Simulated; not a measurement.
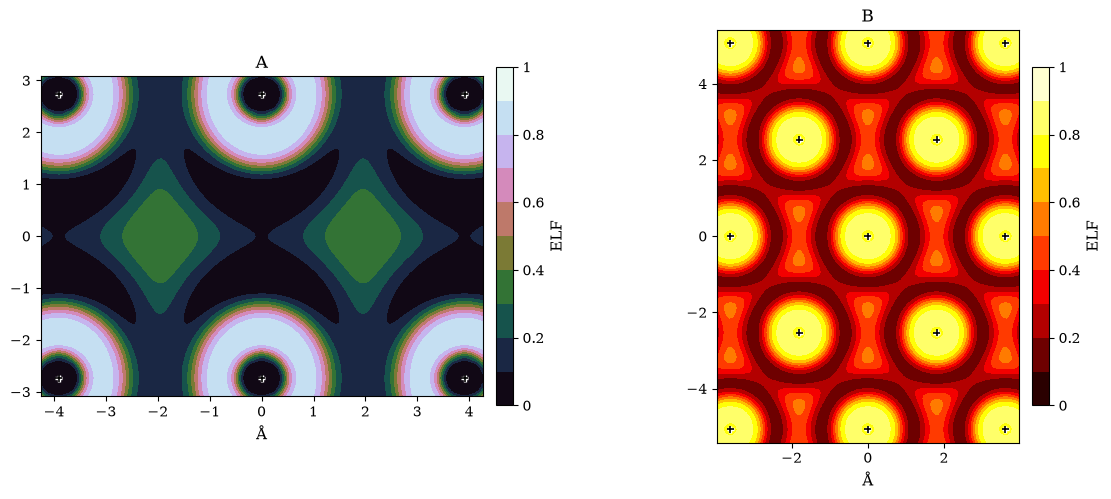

The electron localisation function of 2 systems, each on a plane through atoms (crosses mark nuclei in the plane).

Level of theory: DFT PBEsol, scalar-relativistic, plane waves, PAW.

System 1: Hf, the (101) plane of the conventional cell. Space group I4/mmm; changed on purpose from its base cell (strain +0.000 along x and y, -0.015 along z, atoms carried along); computed pressure about −8 GPa in this cell.

```
CELL_PARAMETERS angstrom
3.61000 0.00000 0.00000
0.00000 3.61000 0.00000
0.00000 0.00000 3.55585
ATOMIC_POSITIONS crystal
Hf 0.00000 0.00000 0.00000
Hf 0.50000 0.50000 0.50000
```

System 2: Ba, the (010) plane of the conventional cell. Space group Cmmm; changed on purpose from its base cell (strain +0.000 along x and y, -0.040 along z, atoms carried along).

**Match each panel to its system.**

Panel A is system 2, Ba: the plane holds Ba. Ba–Ba (3.91 Å): the ELF is about 0.15 at the midpoint (no shared electron pair shows on this line). Panel B is system 1, Hf: the plane holds Hf. Hf–Hf (3.11 Å): the ELF is about 0.20 at the midpoint; no shared electron pair shows on this line.

Of two timed runs behind this (PBEsol single point), the shorter took 16 s of wall time and the longer 19 s, on one thread of Arm Neoverse V1. Launch command: `dft run input.yaml --threads 1 --pin off --max-ram 2560MiB --backend cpu --events-out ev --progress --plain --runs-dir out`. The hosts were shared, and the program was a development build.
